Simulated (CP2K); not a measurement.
## A series of single points on Sr

System: Sr (1 atom in the cell).
Method: Kohn-Sham DFT of a periodic cell, PBE, GTH-PBE with UZH-TZVP basis, no spin polarisation (CP2K 2026.2).

The 6 runs differ only in the geometry, by an even scaling of the cell at fixed fractional positions. The structure derives from an entry of the Crystallography Open Database.

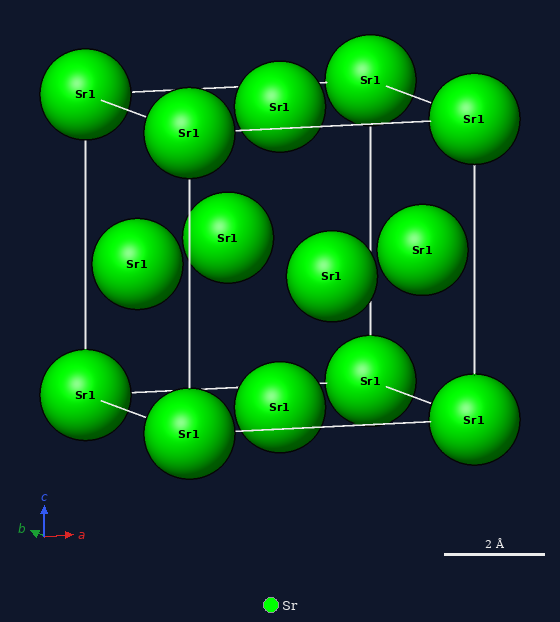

Figure 1. The structure of run 4 (spheres-only view of the cell 4 times as large as that of the calculation, set on its symmetry axes, seen slightly off an axis; atoms are numbered from 1 in the order of the input).

## Input of run 4
```
&GLOBAL
  PROJECT sr_eos
  RUN_TYPE ENERGY_FORCE
  PRINT_LEVEL LOW
&END GLOBAL
&FORCE_EVAL
  METHOD QS
  STRESS_TENSOR ANALYTICAL
  &DFT
    BASIS_SET_FILE_NAME BASIS_MOLOPT_UZH
    POTENTIAL_FILE_NAME POTENTIAL_UZH
    WFN_RESTART_FILE_NAME previous-RESTART.kp
    &MGRID
      CUTOFF 600
      REL_CUTOFF 60
      NGRIDS 4
    &END MGRID
    &QS
      METHOD GPW
      EPS_DEFAULT 1.0E-10
    &END QS
    &KPOINTS
      SCHEME MONKHORST-PACK 8 8 8
      GAMMA_CENTERED T
      SYMMETRY T
      SYMMETRY_BACKEND SPGLIB
    &END KPOINTS
    &SCF
      SCF_GUESS RESTART
      EPS_SCF 1.0E-6
      MAX_SCF 100
      ADDED_MOS 8
      CHOLESKY OFF
      EPS_EIGVAL 1.0E-7
      &DIAGONALIZATION ON
        ALGORITHM STANDARD
      &END DIAGONALIZATION
      &MIXING ON
        METHOD BROYDEN_MIXING
        ALPHA 0.4
        BETA 1.5
        NBUFFER 8
      &END MIXING
      &SMEAR ON
        METHOD FERMI_DIRAC
        ELECTRONIC_TEMPERATURE [K] 580.226
      &END SMEAR
    &END SCF
    &XC
      &XC_FUNCTIONAL PBE
      &END XC_FUNCTIONAL
    &END XC
    &PRINT
      &KPOINTS ON
      &END KPOINTS
      &MULLIKEN ON
      &END MULLIKEN
      &MO ON
        ENERGIES T
        OCCUPATION_NUMBERS T
        &EACH
          QS_SCF 0
        &END EACH
        ADD_LAST NUMERIC
      &END MO
    &END PRINT
  &END DFT
  &SUBSYS
    &CELL
      A 4.3310270555 0.0000000000 0.0000000000
      B 2.1655135277 3.7507794545 0.0000000000
      C 2.1655135277 1.2502598182 3.5362687827
      PERIODIC XYZ
    &END CELL
    &COORD
      SCALED
      Sr  0.0000000000 0.0000000000 0.0000000000
    &END COORD
    &KIND Sr
      BASIS_SET TZVP-MOLOPT-PBE-GTH-q10
      POTENTIAL GTH-PBE-q10
    &END KIND
    &PRINT
      &ATOMIC_COORDINATES ON
      &END ATOMIC_COORDINATES
      &CELL ON
      &END CELL
    &END PRINT
  &END SUBSYS
  &PRINT
    &FORCES ON
    &END FORCES
    &STRESS_TENSOR ON
    &END STRESS_TENSOR
  &END PRINT
&END FORCE_EVAL
```

Command:
```bash
OMP_NUM_THREADS=1 cp2k.psmp -i sr_eos.inp -o sr_eos.out
```

Run 5 differs from it as follows:
```diff
-      A 4.3310270555 0.0000000000 0.0000000000
-      B 2.1655135277 3.7507794545 0.0000000000
-      C 2.1655135277 1.2502598182 3.5362687827
+      A 4.3591513958 0.0000000000 0.0000000000
+      B 2.1795756979 3.7751358478 0.0000000000
+      C 2.1795756979 1.2583786159 3.5592322104
```

## Results, with one run withheld

```csv
run,volume per atom (Å³),"free energy per atom, from the lowest run given (meV)",pressure (GPa)
1,52.940,2.27,0.43
2,54.067,0.23,0.16
3,55.193,0.00,−0.09
4,57.446,4.34,−0.52
5,58.572,?,?
6,59.698,14.24,−0.88
```

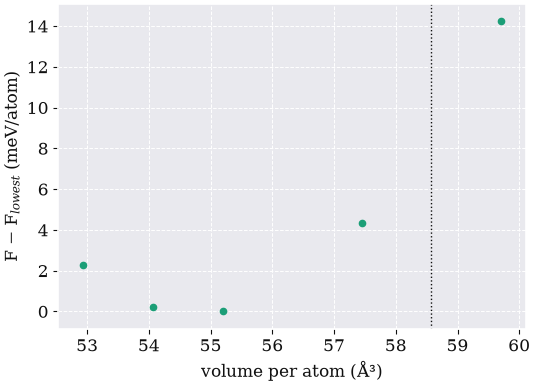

Figure 2. Free energy per atom of the runs given; the dotted line marks run 5.

What should run 5 give?

A cubic polynomial in V^(−2/3) (the Birch–Murnaghan form), fitted to the 5 runs given, misses them by under 0.01 meV per atom. With x = V^(−2/3) − 0.06850 Å⁻², it reads F = 0.5355 − 1573.8 x + 9.5554e+05 x² − 5.2291e+06 x³ (meV per atom). At run 5 it gives 8.65 meV per atom, and the run itself gives 8.65. The slope of the fit gives a pressure −dF/dV of −0.71 GPa there, and the run prints −0.71 GPa. The fit has its minimum at 54.781 Å³ per atom, where V d²F/dV² gives 11.8 GPa: the bulk modulus at this level, since symmetry fixes the shape and the positions.

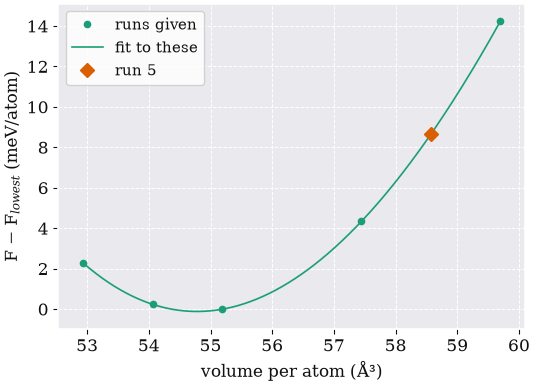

Figure 3. The fit and the withheld run.

## Some lines of the output (run 5)
```
[...]
 CELL| Volume [angstrom^3]:                                            58.572109
 CELL_REF| Volume [angstrom^3]:                                        58.572109
                        Smear method:                                FERMI_DIRAC
  Step     Update method      Time    Convergence         Total energy    Change
  Fermi energy:                                                 0.13892373185440
  Total energy:                                               -30.66003931987773
  Total energy (extrapolated to T->0):                        -30.65985234381340
 MO| E(Fermi):            0.138924 a.u.          3.780307 eV
 MO| Band gap:            0.101397 a.u.          2.759146 eV
 MO| Band gap:            0.123687 a.u.          3.365703 eV
 MO| Band gap:            0.126581 a.u.          3.444437 eV
```

Run times: 6 timed runs behind this (PBE single point) took 11 to 13 s of wall time each (median 13 s), on one thread of Arm Neoverse V1. The hosts were shared with other jobs.
